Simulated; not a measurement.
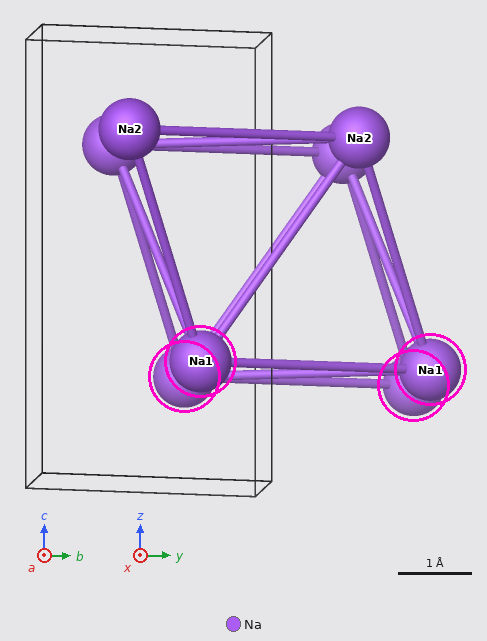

A scan of crystalline Na (P6_3/mmc): Na1 (one in each cell of 2 atoms) is moved over the plane of the Cartesian directions y and z, all else fixed. The picture shows the reference cell. The ringed atoms are those of the scanned coordinate. The picture is a ball-and-stick view of the cell of the calculation, repeated 2 × 2 × 1 with one cell outlined, seen nearly along the normal of the scanned plane.

Theory: DFT r2SCAN, scalar-relativistic, plane waves, PAW. Set-up: plane-wave cutoff 500 eV; k-point mesh 12 × 12 × 8; occupations gaussian; smearing width 0.15 eV; no spin polarisation. Energies (free energies at the smearing named) are counted from the cell as listed in its source, which wasn't relaxed.

Input
```yaml
crystal:
  lattice:
    - [3.7670009976, 0.0, 0.0]
    - [-1.8835004988, 3.26231856, 0.0]
    - [0.0, 0.0, 6.154]
  atoms:
    - { symbol: Na, position: [0.3333333333, 0.6666666667, 0.25] }
    - { symbol: Na, position: [0.6666666667, 0.3333333333, 0.75] }
basis:
  ecutwfc: 500
kpoints:
  mp_grid: { grid: [12, 12, 8] }
hamiltonian:
  xc: r2scan
scf:
  occupations: { method: gaussian, width: 0.15 }
output:
  forces: true
  stress: true
  eigenvalues: true
```

Run as
```bash
dft run input.yaml --threads 1 --pin off --max-ram 2560MiB --backend cpu --events-out ev --progress --plain --runs-dir out
```

Give the energy at each point on a grid with rows −0.450, −0.225, 0.000, 0.225, 0.450 and columns −0.450, −0.225, 0.000, 0.225, 0.450 (displacement along y (Å); displacement along z (Å)).

Rows: displacement along y (Å); columns: displacement along z (Å); values in meV/cell.

|  | −0.450 | −0.225 | 0.000 | 0.225 | 0.450 |
| --- | --- | --- | --- | --- | --- |
| −0.450 | 93.6 | 30.2 | 9.4 | 30.2 | 93.6 |
| −0.225 | 84.7 | 23.1 | 2.8 | 23.1 | 84.7 |
| 0.000 | 80.9 | 20.0 | 0.0 | 20.0 | 80.9 |
| 0.225 | 85.9 | 24.0 | 3.7 | 24.0 | 85.9 |
| 0.450 | 102.4 | 37.2 | 15.8 | 37.2 | 102.4 |

In pairs of (displacement along y (Å); displacement along z (Å)): the lowest computed point lies at (0.000, 0.000) (0.0 meV/cell), the highest at (0.450, −0.450), (0.450, 0.450) (102.4 meV/cell).  Over the ranges scanned the energy rises more along the second axis, the displacement along z.

As a map, interpolated between the computed points (dots):

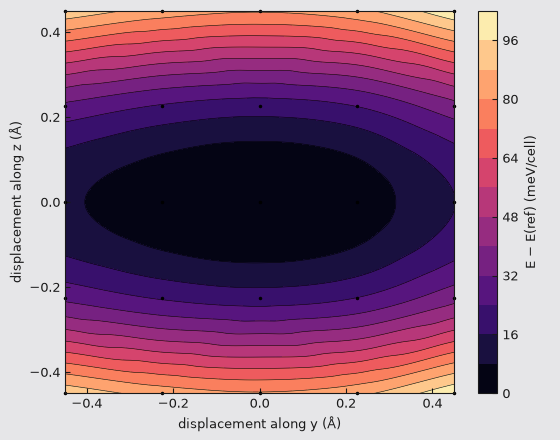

Run times: 15 of the runs behind this (r2SCAN single point; inputs of 2 atoms) took 8.5 to 30 s of wall time each (median 27 s), on one thread of Arm Neoverse V2. The hosts were shared, so the times are rough. The program was a development build.
